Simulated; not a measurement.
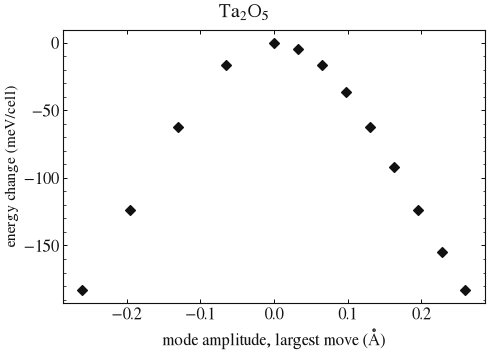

The figure shows the energy change against mode amplitude for Ta₂O₅, space group I4/mmm (No. 139).

Structure:
```
CELL_PARAMETERS angstrom
-2.62356 2.62356 4.77571
2.62356 -2.62356 4.77571
2.62356 2.62356 -4.77571
ATOMIC_POSITIONS crystal
Ta 0.19725 0.19725 0.00000
Ta 0.80275 0.80275 0.00000
O 0.00000 0.00000 0.00000
O 0.50000 0.00000 0.00000
O 0.00000 0.50000 0.00000
O 0.00000 0.00000 0.50000
O 0.50000 0.50000 0.50000
```

Displacement pattern for amplitude 1 (x, y, z for each atom, in the order of the cell):
```json
{"atom": "Ta1", "x": "0.00", "y": "0.00", "z": "0.00"}
{"atom": "Ta2", "x": "0.00", "y": "0.00", "z": "0.00"}
{"atom": "O3", "x": "0.00", "y": "0.00", "z": "0.00"}
{"atom": "O4", "x": "-0.26", "y": "0.26", "z": "-0.93"}
{"atom": "O5", "x": "0.26", "y": "-0.26", "z": "-0.93"}
{"atom": "O6", "x": "0.26", "y": "0.26", "z": "0.93"}
{"atom": "O7", "x": "-0.26", "y": "-0.26", "z": "0.93"}
```

How it was computed, with an electronic-structure code: a normal mode of the cell frozen into a crystal at growing amplitude, by plane-wave density functional theory with PAW datasets, free energies less that of the undisturbed cell; scalar-relativistic. Level: r2SCAN, no spin polarisation.

| setting | value |
| --- | --- |
| wave cutoff | 500 eV |
| k mesh | 8×8×8 |
| occupations | Gaussian |
| smearing width | 0.05 eV |
| k shift | (0, 0, 0) (mesh steps) |
| start | relaxed |

The points at mode amplitude −0.195, −0.065, 0.13 and 0.26 follow from computed ones by symmetry.

> Is the given structure stable along this path?

No: the energy falls on both sides, so the starting structure is a maximum along this path and is unstable to this distortion.

> At which mode amplitude is the energy change least?

The lowest computed point is at mode amplitude −0.2600 Å (−183.2 meV/cell), at the edge of the range, so the minimum may lie beyond it; the curve passes over a maximum at 0.0000 Å (0.0 meV/cell).

> What does the calculation give for the harmonic force constant k (E = k x²/2 near the start)?

−8.1 eV/Å².

> What does the calculation give for the phonon wavenumber?

−186 cm⁻¹.

Timing: 9 of the runs behind this (r2SCAN single point; inputs of 7 atoms) needed 6.9 to 65 s of wall time each (median 7.8 s), on 2 threads of AMD EPYC (Zen 3) or AMD EPYC 9R45 (Zen 5). Launch command: `dft run input.yaml --threads 2 --pin off --max-ram 5120MiB --backend cpu --events-out ev --progress --plain --runs-dir out`. The hosts were shared, so the times are rough. The program was a development build.
